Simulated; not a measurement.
Single-point calculation, with input and output: ZrO$_{2}$ (charge +10)

The run: single-point calculation of ZrO$_{2}$ (P1, 6 atoms in the cell, total charge +10). Method and program: DFT, PBE, plane waves, PAW, no spin polarisation.

The structure derives from an entry of the Crystallography Open Database. Some settings of this run were made unusual or wrong on purpose.

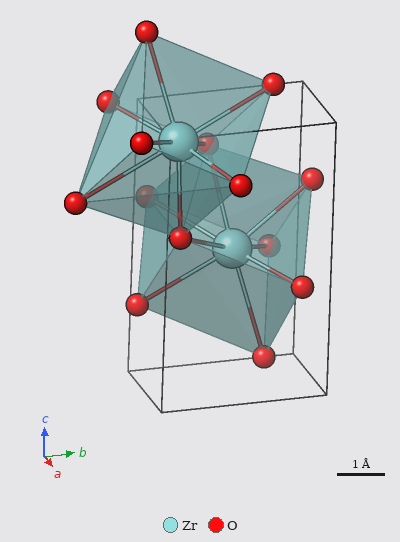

Figure 1. The structure as given in the input (polyhedral view of the cell of the calculation, seen slightly off an axis; polyhedra are completed across the faces of the cell). An atom can appear more than once, as a periodic image.

### Input
```yaml
crystal:
  lattice:
    - [0.1000411296, -2.6612760428, -2.252492936]
    - [-2.7432636081, 0.2051251593, -2.3575769657]
    - [2.743359472, 2.9766239959, -4.9203749546]
  atoms:
    - { symbol: Zr, position: [-0.0141840982, 0.0490926563, -0.0107939131] }
    - { symbol: Zr, position: [0.5038379704, 0.5002758159, 0.4953295403] }
    - { symbol: O, position: [0.1672028415, 0.0430549121, 0.6633934032] }
    - { symbol: O, position: [0.5854002487, 0.6982137333, 0.0969606819] }
    - { symbol: O, position: [0.4252694036, 0.3438171107, 0.8755494002] }
    - { symbol: O, position: [0.8324736339, 0.8655457717, 0.3795608875] }
basis:
  ecutwfc: 420
kpoints:
  mp_grid: { grid: [6, 6, 8] }
hamiltonian:
  xc: pbe
scf:
  occupations: { method: gaussian, width: 0.05 }
  max_iter: 75
output:
  forces: true
  eigenvalues: true
  stress: true
total_charge: 10
```

Command:
```bash
dft run input.yaml --threads 2 --pin off --max-ram 5120MiB --backend cpu --events-out ev --progress --plain --runs-dir out
```

### Output
```
Engine: dft, x86_64-unknown-linux-gnu
Pseudopotentials: kind: paw
Pseudopotential: Zr, paw, valence charge 12, recommended cutoff 420 eV (normal), Zr.paw
Pseudopotential: O, paw, valence charge 6, recommended cutoff 420 eV (normal), O.paw
Functional definition: PBE
  parameter kappa = 0.804
  parameter beta = 0.06672455060314922
  exchange = pbe_x(kappa = kappa, mu = beta*pi^2/3)
  correlation = pbe_c(beta = beta)
Crystal: 6 atoms, lattice volume = 73.396 Å³
Basis set: ecut = 420 eV, 1433 PW (Γ), exchange–correlation on 48×50×90 points (8 copies of the dense FFT grid, shifted against one another)
Bands: 25, of which v1, the nominal top of the filled ones, is band 19 counted from 1 (18 counted from 0)
Symmetry: 1 space group operations
Space group: P1 (ITA 1), of the structure as read, at distance tolerance 4.2e-5 Å
k-points: 148 of 288 (time reversal used)
Non-local potential: Zr, projectors of the file, l = 0: 3, l = 1: 2, l = 2: 2, l = 3: 2
Non-local potential: O, projectors of the file, l = 0: 2, l = 1: 2, l = 2: 1
PAW form: soft (Blöchl's): semilocal exchange-correlation on the pseudo side does not see the compensation charge
PAW one-centre angular grid: Zr, 590 points (default); XC on 64 Gauss nodes
PAW one-centre angular grid: O, 110 points (default); XC on 64 Gauss nodes
Initial density: superposition of atomic densities (neutral atoms scaled as one to the charged cell's electrons: chi_scale 0, normalization atom), corrected by the library's trained network
Initial wavefunctions: pseudopotential atomic-orbital guess
Functional: x = pbe(κ = 0.804, μ = 0.2195149727645171), c = pbe(β = 0.06672455060314922)
SCF iter   1: F=—  HF=-10741.960257 eV  |F-HF|=—  |Δ(HF+E_count)|=         —  Δρ=3.52e-1  dr2=1.32e2  ethr=1.77e-3  ⟨swp⟩=5.9  Hψ=17413  notcnv=0
preconditioner: auto → LDOS  [metal: Δε(μ)=0.006 eV  Ē_g=7.947 eV  σ=0.050 eV  W_gap=0.07  n_scr=20 (ndim 8)  ℏωp=20.3 eV  f_vac=0.027  D(μ)=8.12/eV (n_scr^D=114)  β→1.0]
SCF iter   2: F=—  HF=-10726.787711 eV  |F-HF|=—  |Δ(HF+E_count)|=    1.52e1  Δρ=3.25e-1  dr2=9.44e1  ethr=1.77e-3  ⟨swp⟩=4.4  Hψ=12547  notcnv=0  defer=128
SCF iter   3: F=—  HF=-10722.024087 eV  |F-HF|=—  |Δ(HF+E_count)|=    4.76e0  Δρ=1.58e-1  dr2=2.86e1  ethr=1.77e-3  ⟨swp⟩=3.2  Hψ=8472  notcnv=0  defer=140
SCF iter   4: F=—  HF=-10721.872248 eV  |F-HF|=—  |Δ(HF+E_count)|=   1.52e-1  Δρ=1.27e-1  dr2=1.69e1  ethr=1.77e-3  ⟨swp⟩=3.9  Hψ=6944  notcnv=0  defer=110
SCF iter   5: F=—  HF=-10721.674604 eV  |F-HF|=—  |Δ(HF+E_count)|=   1.98e-1  Δρ=8.15e-2  dr2=7.43e0  ethr=1.77e-3  ⟨swp⟩=1.4  Hψ=3950  notcnv=0  defer=117
SCF iter   6: F=—  HF=-10721.557676 eV  |F-HF|=—  |Δ(HF+E_count)|=   1.17e-1  Δρ=5.10e-2  dr2=2.70e0  ethr=1.77e-3  ⟨swp⟩=1.3  Hψ=3667  notcnv=0  defer=117
SCF iter   7: F=—  HF=-10721.514991 eV  |F-HF|=—  |Δ(HF+E_count)|=   4.27e-2  Δρ=1.02e-2  dr2=9.03e-2  ethr=1.77e-3  ⟨swp⟩=1.5  Hψ=4084  notcnv=0  defer=106
SCF iter   8: F=—  HF=-10721.516984 eV  |F-HF|=—  |Δ(HF+E_count)|=   1.99e-3  Δρ=1.03e-2  dr2=4.05e-2  ethr=2.38e-4  ⟨swp⟩=1.9  Hψ=4192  notcnv=0  defer=102
SCF iter   9: F=—  HF=-10721.515125 eV  |F-HF|=—  |Δ(HF+E_count)|=   1.86e-3  Δρ=5.11e-3  dr2=2.08e-2  ethr=1.07e-4  ⟨swp⟩=1.0  Hψ=3799  notcnv=0  defer=100
SCF iter  10: F=—  HF=-10721.514636 eV  |F-HF|=—  |Δ(HF+E_count)|=   4.89e-4  Δρ=1.10e-3  dr2=4.03e-4  ethr=5.47e-5  ⟨swp⟩=1.0  Hψ=3627  notcnv=0  defer=100
SCF iter  11: F=—  HF=-10721.514592 eV  |F-HF|=—  |Δ(HF+E_count)|=   4.44e-5  Δρ=4.16e-4  dr2=1.36e-4  ethr=1.06e-6  ⟨swp⟩=2.3  Hψ=4565  notcnv=0  defer=98
SCF iter  12: F=—  HF=-10721.514583 eV  |F-HF|=—  |Δ(HF+E_count)|=   8.19e-6  Δρ=1.37e-4  dr2=7.84e-6  ethr=3.58e-7  ⟨swp⟩=1.0  Hψ=3615  notcnv=0  defer=98
SCF iter  13: F=—  HF=-10721.514475 eV  |F-HF|=—  |Δ(HF+E_count)|=   1.08e-4  Δρ=7.59e-5  dr2=3.35e-6  ethr=2.06e-8  ⟨swp⟩=2.0  Hψ=6435  notcnv=0  defer=98
SCF iter  14: F=—  HF=-10721.514475 eV  |F-HF|=—  |Δ(HF+E_count)|=   3.77e-8  Δρ=2.70e-5  dr2=4.89e-7  ethr=8.82e-9  ⟨swp⟩=1.0  Hψ=3610  notcnv=0  defer=98
SCF iter  15: F=—  HF=-10721.514475 eV  |F-HF|=—  |Δ(HF+E_count)|=   6.46e-9  Δρ=1.83e-5  dr2=2.23e-7  ethr=1.29e-9  ⟨swp⟩=1.7  Hψ=3997  notcnv=0  defer=98
SCF iter  16: F=—  HF=-10721.514475 eV  |F-HF|=—  |Δ(HF+E_count)|=   7.56e-9  Δρ=1.75e-5  dr2=1.97e-7  ethr=5.86e-10  ⟨swp⟩=1.2  Hψ=3651  notcnv=0  defer=98
SCF iter  17: F=-10721.514475 eV  HF=-10721.514475 eV  |F-HF|=9.11e-9  |Δ(HF+E_count)|=   9.44e-9  Δρ=5.76e-6  dr2=2.15e-8  ethr=2.63e-10  ⟨swp⟩=11.7  Hψ=18567  notcnv=0
SCF 1 converged in 17 iterations: F = -10721.514475 eV  dr2 = 2.15e-8
  greatest PAW one-centre occupation: 0.993 electrons in one spin orbital (limit 2), on the Zr atom at site 0 (counted from 0), in its partial waves of l = 0
```

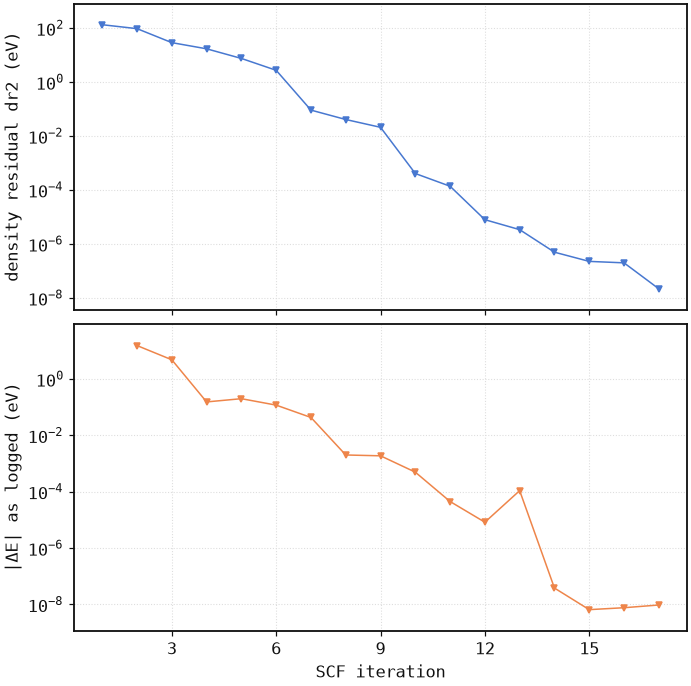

Figure 2. Convergence of the self-consistent field: density residual dr2 and size of the energy change against the SCF iteration. The residual falls at every step.

```
SCF converged after 17 iterations
Free energy (F): -10721.514475 eV
Harris-Foulkes:  -10721.514475 eV  (|F-HF|=9.11e-9)
Internal energy: -10721.501426 eV  (E = F + TS)
E sigma→0 (E₀):  -10721.507950 eV
Entropy (-TS):   -0.013049 eV (-2.175 meV/atom)
Fermi energy:    4.189468 eV
--- Per-component energies (eV) ---
  E_band       = -370.205082
  E_kinetic    = 1147.064590
  E_local      = -2364.132308  (includes V_loc(G=0)·N_el)
  E_nonlocal   = 316.631446
  E_hartree    = 703.561082
  E_xc         = -511.118164
  E_vxc        = -616.996220  (∫ρ·V_xc dr)
  E_paw        = -6503.624695  (= ΣΔE_a)
  E_vpaw       = -259.902257  (= ΣTr[D̂ρ^β])
  E_aug_tail   = 0.007397  (compensation charges beyond the density's cutoff)
  E_ewald      = -3509.890774
  E_smearing   = -0.013049  (= −TS)
  E_closure    = 0.000000  (closes the sum)
  E_deformation_potential = 194.528538  (in the stress; not in F)
  Σ components = -10721.514475   (vs F -10721.514475, Δ=0.00e0)
--- Forces (eV/Å), atoms counted from 1 ---
  atom   1  Zr     3.32129503     2.09065135    -4.17586463
  atom   2  Zr     2.22664821     0.41286504     3.79303026
  atom   3  O     -0.58896264    -1.83153954     1.03844408
  atom   4  O      1.60673968     0.68029103    -0.22986942
  atom   5  O     -3.04603858     1.09610685     0.42028488
  atom   6  O     -3.51974708    -2.44837305    -0.84605991
  max |Σ_I F_I| component: 6.54e-5 eV/Å
--- Stress (GPa, compression-positive) ---
      116.932698       9.698561       1.225833
        9.698560     131.327118      19.619737
        1.225834      19.619737      87.519985
  P = ⅓ Tr σ = 111.9266 GPa (1119.266 kbar)
--- Band table (eV; the first three rows and the last of 148) ---
  k-point 0: bands = ["-37.2500", "-37.0391", "-15.8724", "-15.3563", "-15.2869", "-15.0217", "-14.9222", "-14.8189", "-11.7671", "-10.9241", "-10.0733", "-9.9905", "2.0961", "2.4190", "2.9784", "3.3866", "3.5791", "3.9782", "4.0643", "4.3239", "4.3736", "4.6345", "4.9113", "5.5802", "14.9216"]
  k-point 1: bands = ["-37.2499", "-37.0392", "-15.8542", "-15.3708", "-15.2872", "-15.0252", "-14.9306", "-14.8207", "-11.7380", "-10.9125", "-10.0995", "-9.9985", "2.1219", "2.4384", "2.9919", "3.3639", "3.5752", "3.8751", "4.1201", "4.3371", "4.4080", "4.6288", "4.9053", "5.5537", "14.9335"]
  k-point 2: bands = ["-37.2496", "-37.0394", "-15.8022", "-15.4163", "-15.2872", "-15.0353", "-14.9478", "-14.8241", "-11.6660", "-10.8814", "-10.1668", "-10.0193", "2.1864", "2.4908", "3.0234", "3.2996", "3.5538", "3.7778", "4.1209", "4.3364", "4.4921", "4.6395", "4.9014", "5.4790", "14.9653"]
  k-point 147: bands = ["-37.2180", "-36.9983", "-16.2892", "-15.9974", "-15.3075", "-15.1196", "-15.0599", "-14.9510", "-11.1500", "-10.6535", "-10.0853", "-9.7477", "2.3517", "2.9353", "3.1617", "3.4620", "3.6243", "3.8749", "4.2104", "4.3040", "4.5409", "4.8606", "5.0671", "5.3948", "15.3152"]
```

### What the run reported

- outcome: converged
- space group (tolerance 0.01 Å): P1 (1)
- electrons treated: 38
- free energy: −10721.5145 eV
- Fermi energy: 4.189 eV
- gap on the k-point mesh: none (metallic)
- pressure: 111.93 GPa
- largest force (length of the vector): 5.731 eV/Å
- hardware: 2 threads of AMD EPYC (Zen 5), 32 GiB of memory available, shared host
- wall time: 8.4 s (CPU time 16 s)
- peak memory: 0.53 GiB

### Diagnosis

This input holds a deliberate fault: a charge that the system can't hold (`total_charge`). The cell cannot bind or give up so many electrons; the background charge dominates. The run converged all the same; its numbers are those of the faulty input and shouldn't be used. The cell is charged and computed with a neutralising background, so its energy and pressure depend on the cell and aren't those of a real crystal.
